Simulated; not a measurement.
# A point defect in Si: what the electrons do

Supercell: a = 11.51 Å, b = 11.51 Å, c = 11.51 Å, α = 60.00°, β = 60.00°, γ = 60.00°.

Theory: DFT PBE, scalar-relativistic, plane waves, PAW.

Core electrons are frozen (PAW), so the maps are meaningful between the atoms, not at the nuclei.

## 1. The defect

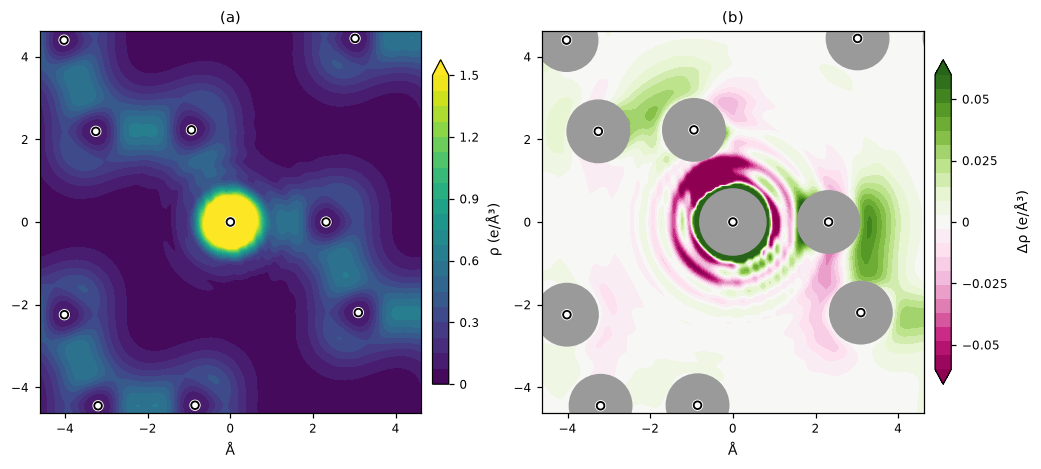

A point defect in Si, in a 54-site supercell (relaxed): (a) valence pseudo-density and (b) its difference from the perfect crystal, on a plane through the defect site (centre) and two of its neighbours; periodic copies of the defect may show near the edges. Circles mark nuclei; grey discs cover the cores in (b).

Host space group Fd-3m; k mesh 1×1×1 (Γ alone, too coarse to place levels well against the band edges), Gaussian smearing of 0.05 eV; spin-polarised. The defect started at one place with small seeded moments; other sites and spin states weren't tried.

Which defect is it: interstitial Li, a silicon vacancy or Zn on a silicon site?

Answer. Zn on a silicon site: the site holds an atom whose density differs from that of its host twins. Counted by group (filled d shells left out), the cell holds 2 valence electrons fewer than the perfect one.

## 2. Spin

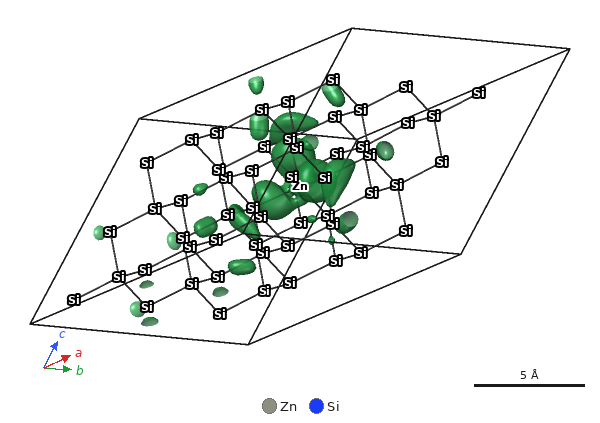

Zn on a silicon site in Si (54-site supercell, relaxed). Spin density (up less down): green surfaces at +0.02, none at −0.02 e/Å³, in the supercell (defect at the centre) seen at an oblique angle.

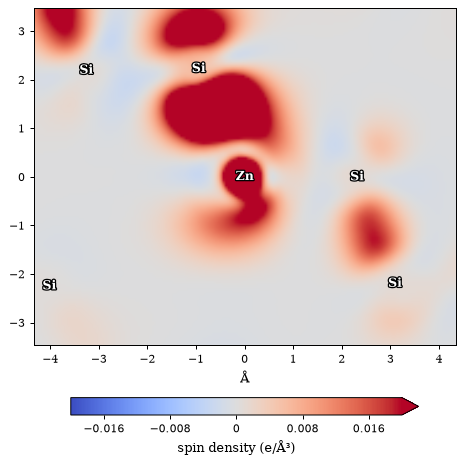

The same field as a map on a plane through the defect site (centre) and two of its neighbours; periodic copies of the defect may show near the edges.

How large is the moment, and where does it sit?

Answer. The supercell carries 2.0 μB. The unpaired spin is partly localised: about 55 % of it stands above the even share that like atoms far from the site hold, and about 50 % lies on the five atoms within 2.5 Å of the site, out of 54. The largest shares are on three Si atoms 2.4 Å from the site (35 % together) and the Zn atom at the site (10 %). Shares are sums over atomic cells sized by the Bader volumes. Semilocal functionals tend to spread such a state over equivalent atoms; it may sit on fewer of them in truth.

## 3. States near the Fermi level

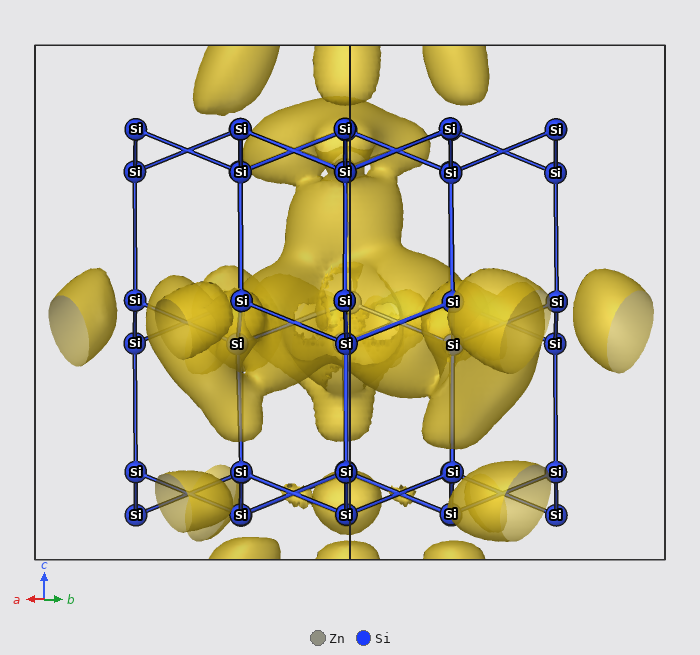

*Zn on a silicon site in Si (54-site supercell, relaxed). Density of the Kohn–Sham states between −0.68 and −0.07 eV from the Fermi level (set midway between the highest filled and lowest empty level), scaled to one electron: yellow surface at 0.003 1/Å³, in the supercell (defect at the centre) seen along [110].*

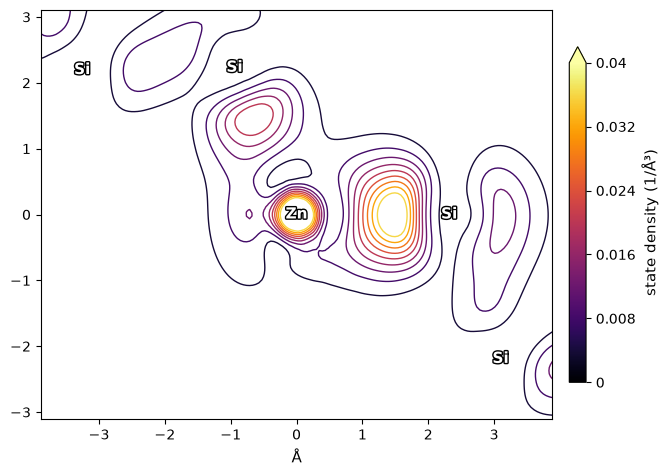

The same field as a map on a plane through the defect site (centre) and two of its neighbours; periodic copies of the defect may show near the edges.

Describe this state.

Answer. The summed density of these states is partly localised: about 45 % of it stands above the even share that like atoms far from the site hold, and about 35 % lies on the five atoms within 2.5 Å of the site, out of 54. The largest shares are on one Si atom 2.3 Å from the site (10 %), the Zn atom at the site (10 %) and three Si atoms 2.4 Å from the site (20 % together). Shares are sums over atomic cells sized by the Bader volumes. Projected on a minimal set of atomic orbitals, a measure other than the cells, its character is Si 3p (over 95 %). The window holds 4 spin-orbitals, filled. The perfect supercell's gap on this k mesh is 0.7 eV (semilocal functionals narrow gaps, and a coarse mesh can miss the band edges).

## 4. Changing the charge

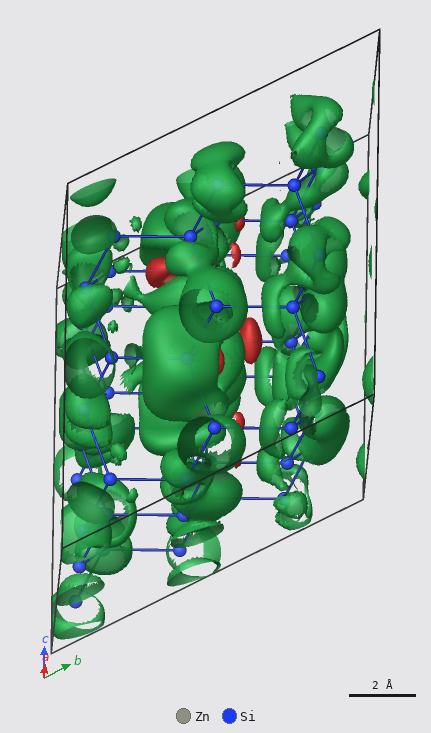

Zn on a silicon site in Si (54-site supercell, charge −1 at the neutral defect's positions). Change of density from the neutral defect, for each electron added, positive where density is gained: green surfaces at +0.0015 and red ones at −0.0015 1/Å³, in the supercell (defect at the centre) seen at an oblique angle (the regions close to the nuclei are left out). Cores are masked to 0.8 Å (Zn) and 0.8 Å (Si).

Host space group Fd-3m; k mesh 1×1×1 (Γ alone, too coarse to place levels well against the band edges), Gaussian smearing of 0.05 eV; spin-polarised; the charge is compensated by a uniform background, with no correction for the cell's size. The defect started at one place with small seeded moments; other sites and spin states weren't tried.

Where does the charge come from or go?

Answer. The map is the change of the whole density, so it holds the host's screening as well as the carrier: about 15 % of it stands above the even share that like atoms far from the site hold, and about 15 % lies on the five atoms within 2.5 Å of the site, out of 54.
- Shares are sums over atomic cells sized by the Bader volumes.
- The moment goes from 2.0 to 1.0 μB.
- The moment changes by about one μB, so the electron added is of one spin; this alone doesn't say whether it belongs to the defect or to a host band.

Run times: 6.9 min (neutral defect), 5.7 s (perfect supercell), 32 s (state densities) and 6.8 min (charged defect), on 4 threads of Arm Neoverse N1, on a shared host.
